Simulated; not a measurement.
System: a (100) slab cut from NbRh (Pmma), ended by NbRh planes, 10 atoms in the cell. Starting structure of the relaxation:

```yaml
crystal:
  lattice:
    - [2.83318, 0.00000, 0.00000]
    - [0.00000, 4.91586, 0.00000]
    - [0.00000, 0.00000, 24.16398]
  atoms:
    - { symbol: Nb, position: [0.00000, 0.80351, 0.31038] }
    - { symbol: Rh, position: [0.50000, 0.31192, 0.31038] }
    - { symbol: Nb, position: [0.00000, 0.19649, 0.40519] }
    - { symbol: Rh, position: [0.50000, 0.68808, 0.40519] }
    - { symbol: Nb, position: [0.00000, 0.80351, 0.50000] }
    - { symbol: Rh, position: [0.50000, 0.31192, 0.50000] }
    - { symbol: Nb, position: [0.00000, 0.19649, 0.59481] }
    - { symbol: Rh, position: [0.50000, 0.68808, 0.59481] }
    - { symbol: Nb, position: [0.00000, 0.80351, 0.68962] }
    - { symbol: Rh, position: [0.50000, 0.31192, 0.68962] }
```

Level of theory: DFT PBE, scalar-relativistic, plane waves, PAW, no spin polarisation, 12×7×1 k mesh, 420 eV cutoff, Gaussian smearing of 0.1 eV.

What does the potential across the slab give for the work function?

The work function is 4.44 eV, the same on both faces. The two vacuum levels agree, so the slab has no net dipole along its normal. The outermost atoms are 9.0 Å apart, which leaves 15.1 Å of vacuum in a cell 24.2 Å high.

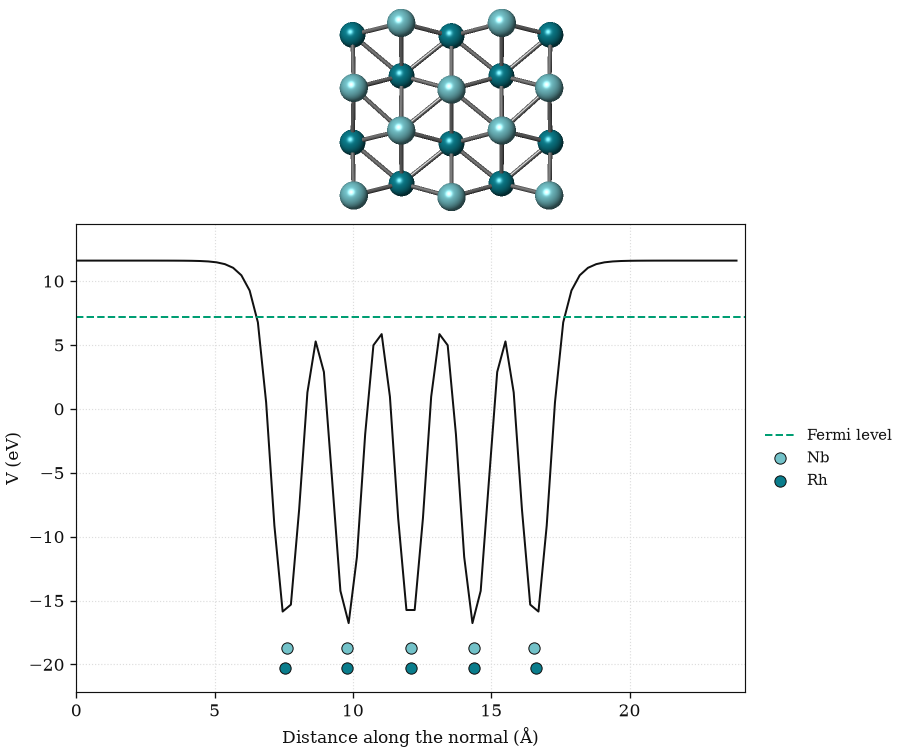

Plane-averaged electrostatic potential energy of an electron across the slab; circles at the bottom mark the heights of the atoms (positions after relaxation). The structure is drawn too.

The PBE relaxation behind this (10 atoms in its input) took 5.1 min of wall time on one thread (processor not recorded). The program was a development build.
